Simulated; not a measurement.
# SnS (001): surface energy and levels

The task, for SnS: compute energy, relaxation and work function or band edges of the (001) face.

Program: an electronic-structure code. Level of theory: DFT PBEsol, scalar-relativistic, plane waves, PAW. These are calculated values, not measurements.

## 1. The system as given

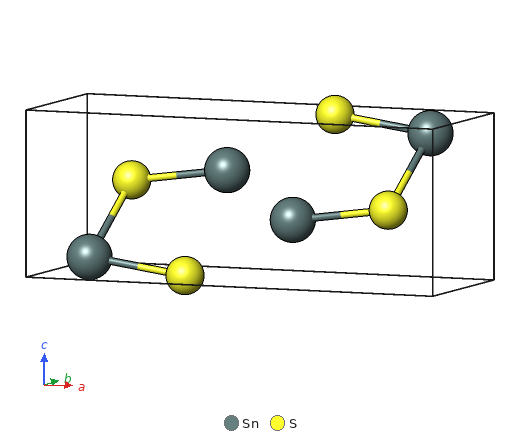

Start, viewed slightly off an axis; tin teal, sulfur yellow.

Structure file:

```cif
data_structure
_symmetry_space_group_name_H-M 'P 1'
_symmetry_Int_Tables_number 1
_cell_length_a 11.0974
_cell_length_b 3.9845
_cell_length_c 4.2313
_cell_angle_alpha 90.000
_cell_angle_beta 90.000
_cell_angle_gamma 90.000
_cell_volume 187.10
loop_
_atom_site_label
_atom_site_type_symbol
_atom_site_fract_x
_atom_site_fract_y
_atom_site_fract_z
_atom_site_occupancy
Sn1 Sn 0.11852 0.25000 0.11090 1
Sn2 Sn 0.38148 0.75000 0.61090 1
Sn3 Sn 0.61852 0.25000 0.38910 1
Sn4 Sn 0.88148 0.75000 0.88910 1
S1 S 0.85331 0.25000 0.47414 1
S2 S 0.64669 0.75000 0.97414 1
S3 S 0.35331 0.25000 0.02586 1
S4 S 0.14669 0.75000 0.52586 1
```

It is the result of an earlier relaxation at this level (volume 23.39 Å³/atom; gap on the mesh: 0.74 eV).

## 2. Cutting the (001) slab

Miller indices refer to the conventional cell of the relaxed bulk, Pnma (No. 62): a = 11.097 Å, b = 3.984 Å, c = 4.231 Å, α = 90.00°, β = 90.00°, γ = 90.00°.

The slab is a (001) slab, 5.2 Å thick as cut, with 15 Å of vacuum; its outer planes are Sn (top) and Sn (bottom).

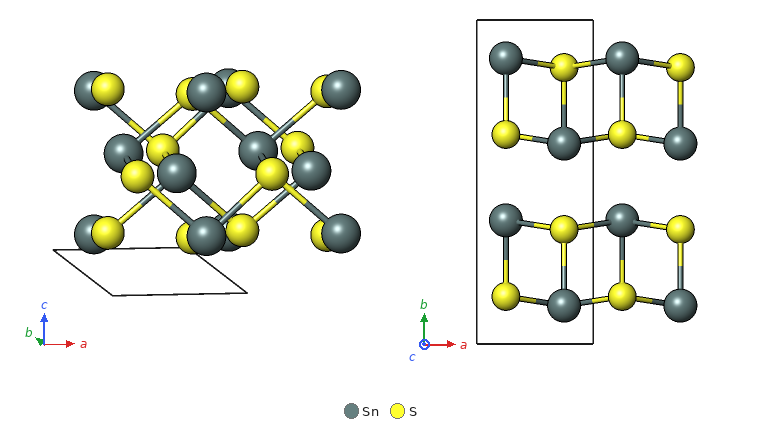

The slab as cut, seen from the side (left, normal up) and from above (right); tin teal, sulfur yellow. 2×1 surface cells are drawn, with atoms on the cell's edges repeated; the outline under the slab is one cell, and the vacuum is left out.

## 3. Single point on the unrelaxed (001) slab

The cell repeats along c, and a dipole correction in the vacuum removes the field between the copies.

input.yaml

```yaml
crystal:
  lattice:
    - [3.9844785257, 0.0, 0.0]
    - [0.0, 11.0974171833, 0.0]
    - [0.0, 0.0, 20.1697951256]
  atoms:
    - { symbol: Sn, position: [0.25, 0.8814818345, 0.3718431423] }
    - { symbol: S, position: [0.25, 0.6466931634, 0.3896833553] }
    - { symbol: S, position: [0.75, 0.3533068366, 0.4005342785] }
    - { symbol: Sn, position: [0.75, 0.1185181655, 0.4183744914] }
    - { symbol: Sn, position: [0.75, 0.6185181655, 0.4767343255] }
    - { symbol: S, position: [0.75, 0.8533068366, 0.4945745384] }
    - { symbol: S, position: [0.25, 0.1466931634, 0.5054254616] }
    - { symbol: Sn, position: [0.25, 0.3814818345, 0.5232656745] }
    - { symbol: Sn, position: [0.25, 0.8814818345, 0.5816255086] }
    - { symbol: S, position: [0.25, 0.6466931634, 0.5994657215] }
    - { symbol: S, position: [0.75, 0.3533068366, 0.6103166447] }
    - { symbol: Sn, position: [0.75, 0.1185181655, 0.6281568577] }
basis:
  ecutwfc: 420
kpoints:
  mp_grid: { grid: [7, 3, 1] }
hamiltonian:
  xc: pbesol
scf:
  occupations: { method: gaussian, width: 0.05 }
output:
  forces: true
  stress: true
  eigenvalues: true
  write_density: true
  write_potential: true
  elf: true
  volumetric_format: npy
efield:
  axis: 3
  dipole_correction: true
```

On the command line:

```sh
$ dft run input.yaml --threads 1 --pin off --max-ram 2560MiB --backend cpu --events-out ev --progress --plain --runs-dir out
```

Output:

```text
Warning: RAYON_NUM_THREADS=1 ignored (pool sized by the plan → 1); use --threads N
Engine: dft, x86_64-unknown-linux-gnu
Pseudopotentials: kind: paw
Pseudopotential: Sn, paw, valence charge 14, recommended cutoff 420 eV (normal), Sn.paw
Pseudopotential: S, paw, valence charge 6, recommended cutoff 420 eV (normal), S.paw
Functional definition: PBEsol
  exchange = pbesol_x
  correlation = pbesol_c
Crystal: 12 atoms, lattice volume = 891.856 Å³
Basis set: ecut = 420 eV, 17471 PW (Γ), exchange–correlation on 54×150×270 points (8 copies of the dense FFT grid, shifted against one another)
Bands: 72, of which v1, the nominal top of the filled ones, is band 60 counted from 1 (59 counted from 0)
Symmetry: 2 space group operations
k-points: 8 of 21 (time reversal used)
Non-local potential: Sn, projectors of the file, l = 0: 2, l = 1: 2, l = 2: 2, l = 3: 2
Non-local potential: S, projectors of the file, l = 0: 2, l = 1: 2, l = 2: 2
PAW form: soft (Blöchl's): semilocal exchange-correlation on the pseudo side does not see the compensation charge
PAW frozen core: Sn, regenerated for the run's functional, and the local potential with it (the file was generated under x = pbe(κ = 0.804, μ = 0.2195149727645171), c = pbe(β = 0.06672455060314922))
PAW frozen core: S, regenerated for the run's functional, and the local potential with it (the file was generated under x = pbe(κ = 0.804, μ = 0.2195149727645171), c = pbe(β = 0.06672455060314922))
PAW one-centre angular grid: Sn, 590 points (default); XC on 64 Gauss nodes
PAW one-centre angular grid: S, 110 points (default); XC on 64 Gauss nodes
Initial density: superposition of atomic densities (neutral atoms: chi_scale 0, normalization atom), corrected by the library's trained network
Initial wavefunctions: pseudopotential atomic-orbital guess
Functional: x = pbesol(κ = 0.804, μ = 0.12345679012345678), c = pbesol(β = 0.046)
SCF iter   1: F=—  HF=-41008.837201 eV  |F-HF|=—  |Δ(HF+E_count)|=         —  Δρ=3.77e-3  dr2=4.00e-1  ethr=1.77e-3  p=0.000 e·Å  D=3.44e-14 V/Å  ΔV_dip=-0.00 eV  dr2_dipole=3.14e-8  V_vac-E_F(+/−)=4.76/4.76 eV  ⟨swp⟩=7.8  Hψ=2408  notcnv=0
efield: sawtooth ramp at fractional position 0.9500 (placed from the atoms, in the widest stretch of the axis that holds none; the zero of the levels goes with the place), width 0.1000; the density the first Hamiltonian is built on has a dipole p = 0.000 e·Å; the dipole correction subtracts the counter field D = 3.44e-14 V/Å, which shifts the + side's vacuum level by -0.00 eV against the − side's; the planar-averaged density in the ramp window peaks in size at 2.6e-6 e/Å³
preconditioner: auto → LDOS  [metal: Δε(μ)=0.031 eV  Ē_g=7.316 eV  σ=0.050 eV  W_gap=0.33  n_scr=120 (ndim 8)  ℏωp=9.6 eV  f_vac=0.598  D(μ)=11.53/eV (n_scr^D=40)  β→1.0]
SCF iter   2: F=—  HF=-41008.788397 eV  |F-HF|=—  |Δ(HF+E_count)|=   4.88e-2  Δρ=1.77e-3  dr2=5.20e-2  ethr=3.34e-4  p=-0.000 e·Å  D=-3.95e-8 V/Å  ΔV_dip=0.00 eV  dr2_dipole=1.21e-8  V_vac-E_F(+/−)=4.76/4.76 eV  ⟨swp⟩=2.5  Hψ=851  notcnv=0  defer=46
SCF iter   3: F=—  HF=-41008.783988 eV  |F-HF|=—  |Δ(HF+E_count)|=   4.41e-3  Δρ=1.15e-3  dr2=2.60e-2  ethr=4.34e-5  p=-0.000 e·Å  D=-3.83e-7 V/Å  ΔV_dip=0.00 eV  dr2_dipole=6.53e-10  V_vac-E_F(+/−)=4.74/4.74 eV  ⟨swp⟩=2.0  Hψ=1060  notcnv=0  defer=46
SCF iter   4: F=—  HF=-41008.778734 eV  |F-HF|=—  |Δ(HF+E_count)|=   5.25e-3  Δρ=3.78e-4  dr2=3.37e-3  ethr=2.17e-5  p=-0.000 e·Å  D=-5.31e-7 V/Å  ΔV_dip=0.00 eV  dr2_dipole=8.30e-11  V_vac-E_F(+/−)=4.73/4.73 eV  ⟨swp⟩=2.0  Hψ=1025  notcnv=0  defer=46
SCF iter   5: F=—  HF=-41008.778184 eV  |F-HF|=—  |Δ(HF+E_count)|=   5.51e-4  Δρ=1.73e-4  dr2=9.07e-4  ethr=2.81e-6  p=-0.000 e·Å  D=-8.07e-8 V/Å  ΔV_dip=0.00 eV  dr2_dipole=1.95e-12  V_vac-E_F(+/−)=4.73/4.73 eV  ⟨swp⟩=2.0  Hψ=1001  notcnv=0  defer=46
SCF iter   6: F=—  HF=-41008.778041 eV  |F-HF|=—  |Δ(HF+E_count)|=   1.42e-4  Δρ=8.42e-5  dr2=1.62e-4  ethr=7.56e-7  p=-0.000 e·Å  D=-2.89e-8 V/Å  ΔV_dip=0.00 eV  dr2_dipole=1.22e-11  V_vac-E_F(+/−)=4.73/4.73 eV  ⟨swp⟩=3.0  Hψ=1036  notcnv=0  defer=46
SCF iter   7: F=—  HF=-41008.778008 eV  |F-HF|=—  |Δ(HF+E_count)|=   3.34e-5  Δρ=2.76e-5  dr2=1.39e-5  ethr=1.35e-7  p=-0.000 e·Å  D=-6.23e-8 V/Å  ΔV_dip=0.00 eV  dr2_dipole=1.83e-12  V_vac-E_F(+/−)=4.73/4.73 eV  ⟨swp⟩=2.0  Hψ=1007  notcnv=0  defer=46
SCF iter   8: F=—  HF=-41008.777981 eV  |F-HF|=—  |Δ(HF+E_count)|=   2.63e-5  Δρ=9.74e-6  dr2=2.92e-6  ethr=1.16e-8  p=-0.000 e·Å  D=-2.18e-8 V/Å  ΔV_dip=0.00 eV  dr2_dipole=2.30e-12  V_vac-E_F(+/−)=4.73/4.73 eV  ⟨swp⟩=2.0  Hψ=1043  notcnv=0  defer=46
SCF iter   9: F=—  HF=-41008.777981 eV  |F-HF|=—  |Δ(HF+E_count)|=   3.12e-8  Δρ=4.71e-6  dr2=6.41e-7  ethr=2.43e-9  p=-0.000 e·Å  D=-3.16e-8 V/Å  ΔV_dip=0.00 eV  dr2_dipole=2.11e-13  V_vac-E_F(+/−)=4.73/4.73 eV  ⟨swp⟩=3.0  Hψ=1076  notcnv=0  defer=46
SCF iter  10: F=—  HF=-41008.777981 eV  |F-HF|=—  |Δ(HF+E_count)|=   1.50e-8  Δρ=2.44e-6  dr2=1.84e-7  ethr=5.34e-10  p=-0.000 e·Å  D=-6.65e-9 V/Å  ΔV_dip=0.00 eV  dr2_dipole=1.36e-13  V_vac-E_F(+/−)=4.73/4.73 eV  ⟨swp⟩=2.0  Hψ=700  notcnv=0  defer=46
SCF iter  11: F=-41008.777981 eV  HF=-41008.777981 eV  |F-HF|=2.16e-9  |Δ(HF+E_count)|=   9.20e-9  Δρ=1.21e-6  dr2=2.67e-8  ethr=8.33e-11  p=-0.000 e·Å  D=-1.47e-8 V/Å  ΔV_dip=0.00 eV  dr2_dipole=4.75e-13  V_vac-E_F(+/−)=4.73/4.73 eV  ⟨swp⟩=19.6  Hψ=4637  notcnv=0
SCF 1 converged in 11 iterations: F = -41008.777981 eV  dr2 = 2.67e-8
SCF converged after 11 iterations
Free energy (F): -41008.777981 eV
Harris-Foulkes:  -41008.777981 eV  (|F-HF|=2.16e-9)
Internal energy: -41008.763991 eV  (E = F + TS)
E sigma→0 (E₀):  -41008.770986 eV
Entropy (-TS):   -0.013991 eV (-1.166 meV/atom)
Fermi energy:    -0.587946 eV
Dipole field:    D = 0.000000 V/Å  (p = 0.000002 e·Å, saw-weighted, corrected)
Work function:   Φ+ = 4.7276 eV   Φ− = 4.7276 eV
Levels:          The Fermi level and band energies are counted from a zero that moves with the ramp; work functions are not
--- Per-component energies (eV) ---
  E_band       = -1659.099904
  E_kinetic    = 1736.684116
  E_local      = -53977.589483  (includes V_loc(G=0)·N_el)
  E_nonlocal   = -12.082996
  E_hartree    = 26912.176754
  E_xc         = -2843.315194
  E_vxc        = -1092.278346  (∫ρ·V_xc dr)
  E_paw        = -27883.263302  (= ΣΔE_a)
  E_vpaw       = -2138.193739  (= ΣTr[D̂ρ^β])
  E_aug_tail   = 0.000007  (compensation charges beyond the density's cutoff)
  E_efield     = 0.000000  (sawtooth field / dipole correction)
  E_vefield    = 0.000000  (∫n·V_field dr)
  E_ewald      = 15056.545374
  E_core_change = 2.080734  (= ΣΔE_core)
  E_smearing   = -0.013991  (= −TS)
  E_closure    = 0.000000  (closes the sum)
  Σ components = -41008.777981   (vs F -41008.777981, Δ=0.00e0)
--- Forces (eV/Å), atoms counted from 1 ---
  atom   1  Sn    -0.00000000    -1.44984804     0.89450291
  atom   2  S      0.00000000     1.22673946    -0.14639178
  atom   3  S      0.00000000    -1.12489621     1.09186921
  atom   4  Sn     0.00000000     1.70553123    -0.02463253
  atom   5  Sn     0.00000000    -0.23968641     0.65957619
  atom   6  S      0.00000000     0.83375552    -0.71002480
  atom   7  S     -0.00000000    -0.83375513     0.71002477
  atom   8  Sn    -0.00000000     0.23968680    -0.65957577
  atom   9  Sn    -0.00000000    -1.70553137     0.02463245
  atom  10  S     -0.00000000     1.12489607    -1.09186922
  atom  11  S     -0.00000000    -1.22673953     0.14639109
  atom  12  Sn     0.00000000     1.44984784    -0.89450270
  max |Σ_I F_I| component: 2.45e-7 eV/Å
--- Stress (GPa, compression-positive) ---
       -1.042635      -0.000000      -0.000000
       -0.000000      -2.290958       0.175005
       -0.000000       0.175005      -1.569006
  P = ⅓ Tr σ = -1.6342 GPa (-16.342 kbar)
--- Band table (eV; the first three rows and the last of 8) ---
  k-point 0: bands = ["-22.5131", "-22.5129", "-22.4957", "-22.4957", "-22.4322", "-22.4321", "-22.3998", "-22.3998", "-22.3837", "-22.3836", "-21.9746", "-21.9731", "-21.9725", "-21.9718", "-21.8772", "-21.8737", "-21.8611", "-21.8607", "-21.8496", "-21.8474", "-21.6259", "-21.6042", "-21.6017", "-21.5736", "-21.5686", "-21.5620", "-21.5516", "-21.5421", "-21.5391", "-21.5288", "-14.2277", "-13.8615", "-13.0280", "-12.9359", "-11.7725", "-11.6775", "-8.8016", "-8.4825", "-7.2935", "-6.9872", "-6.7177", "-5.7933", "-5.3143", "-4.0082", "-3.8523", "-3.4304", "-3.4301", "-3.3773", "-2.8701", "-2.7022", "-2.6732", "-2.4998", "-1.8362", "-1.7927", "-1.3553", "-1.2488", "-1.0388", "-0.9553", "-0.8265", "-0.7914", "0.3740", "0.4245", "0.8357", "1.0086", "1.1213", "1.1507", "1.8721", "1.9213", "2.3596", "2.9469", "3.0502", "3.5042"]
  k-point 1: bands = ["-22.5131", "-22.5129", "-22.4957", "-22.4957", "-22.4322", "-22.4321", "-22.3998", "-22.3998", "-22.3837", "-22.3836", "-21.9746", "-21.9731", "-21.9725", "-21.9718", "-21.8771", "-21.8737", "-21.8611", "-21.8607", "-21.8496", "-21.8474", "-21.6260", "-21.6042", "-21.6016", "-21.5736", "-21.5686", "-21.5620", "-21.5516", "-21.5421", "-21.5391", "-21.5288", "-14.2067", "-13.9022", "-13.0029", "-12.9314", "-11.7669", "-11.6956", "-8.7540", "-8.3387", "-7.6927", "-7.2315", "-6.2911", "-5.9376", "-4.8587", "-4.0575", "-3.8270", "-3.4814", "-3.3505", "-3.2378", "-2.9275", "-2.7070", "-2.6145", "-2.5265", "-2.0162", "-1.9239", "-1.9034", "-1.5887", "-0.9767", "-0.8422", "-0.8235", "-0.7908", "0.1608", "0.4428", "1.1897", "1.2050", "1.3059", "1.8116", "1.9429", "2.2194", "2.4182", "2.8144", "2.9006", "3.1744"]
  k-point 2: bands = ["-22.5102", "-22.5101", "-22.4974", "-22.4974", "-22.4321", "-22.4321", "-22.3976", "-22.3976", "-22.3851", "-22.3850", "-21.9801", "-21.9782", "-21.9662", "-21.9660", "-21.8757", "-21.8727", "-21.8632", "-21.8627", "-21.8482", "-21.8463", "-21.6215", "-21.6040", "-21.6022", "-21.5739", "-21.5671", "-21.5630", "-21.5542", "-21.5410", "-21.5375", "-21.5311", "-14.1131", "-13.7653", "-12.9576", "-12.8731", "-11.7363", "-11.6628", "-8.6365", "-8.4316", "-7.2253", "-7.0413", "-6.7025", "-6.1170", "-5.2007", "-4.2843", "-4.0751", "-3.9237", "-3.5740", "-3.4939", "-2.9817", "-2.8770", "-2.6661", "-2.5134", "-2.0194", "-1.7519", "-1.4425", "-1.3047", "-1.2720", "-1.1535", "-0.8162", "-0.7110", "0.0455", "0.3829", "0.9282", "0.9439", "1.1050", "1.2170", "1.5824", "1.7515", "2.6633", "2.8419", "3.1560", "3.3405"]
  k-point 7: bands = ["-22.5039", "-22.5039", "-22.4995", "-22.4995", "-22.4319", "-22.4319", "-22.3907", "-22.3906", "-22.3877", "-22.3876", "-21.9960", "-21.9955", "-21.9471", "-21.9471", "-21.8717", "-21.8716", "-21.8693", "-21.8688", "-21.8417", "-21.8414", "-21.6145", "-21.6102", "-21.5873", "-21.5832", "-21.5754", "-21.5702", "-21.5437", "-21.5388", "-21.5321", "-21.5318", "-13.4381", "-13.3227", "-12.6910", "-12.6683", "-11.6306", "-11.6223", "-8.0828", "-7.8210", "-7.4801", "-7.4106", "-7.2867", "-6.8988", "-5.0068", "-4.8174", "-4.4406", "-4.4298", "-3.9952", "-3.7175", "-3.5311", "-3.2655", "-2.8579", "-2.6981", "-2.6305", "-2.4234", "-2.2691", "-2.1615", "-1.7410", "-1.6145", "-1.2275", "-1.0999", "-0.5793", "-0.1225", "0.2839", "0.7514", "0.9507", "1.4976", "2.0715", "2.2924", "2.6120", "2.7926", "3.0323", "3.4024"]
```

It took 80 s on 1 thread of Intel Xeon at 2.70GHz, shared host; peak memory 1.1 GiB.

Read from this run: work function 4.73 eV; gap on the mesh 0.03 eV, too small against the smearing to count.

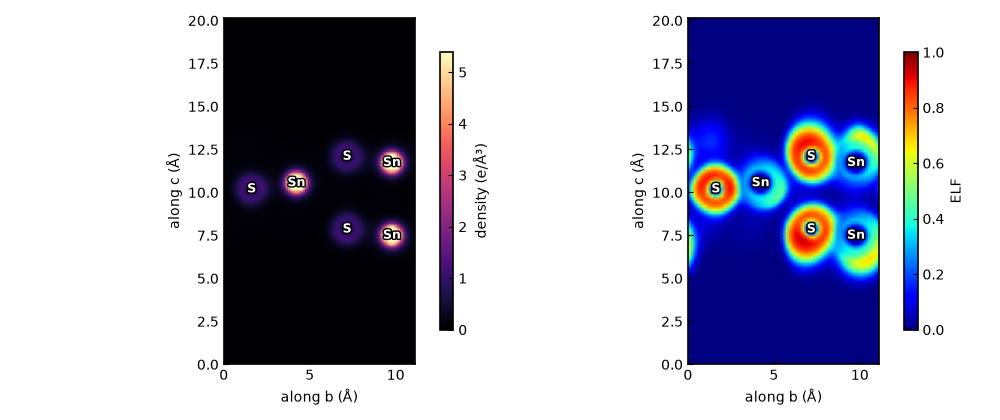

Density (left) and ELF (right) in a lattice plane of the grid's cell (edges 11.10 and 20.17 Å, at 0.250 of the third edge), which holds Sn and S. Only atoms in the plane are labelled; the density scale stops at 5.39 e/Å³. Both are smooth fields of the valence electrons: close to the nuclei they are not physical.

Maxima of ELF outside the ion cores: 0.93 beside S, off the lines to its neighbours, 0.8 Å from S; 0.89 in the shell around S, 0.8 Å from S; 0.67 beside Sn, off the lines to its neighbours, 1.6 Å from Sn.

(Part 1 of 2 ends here.)
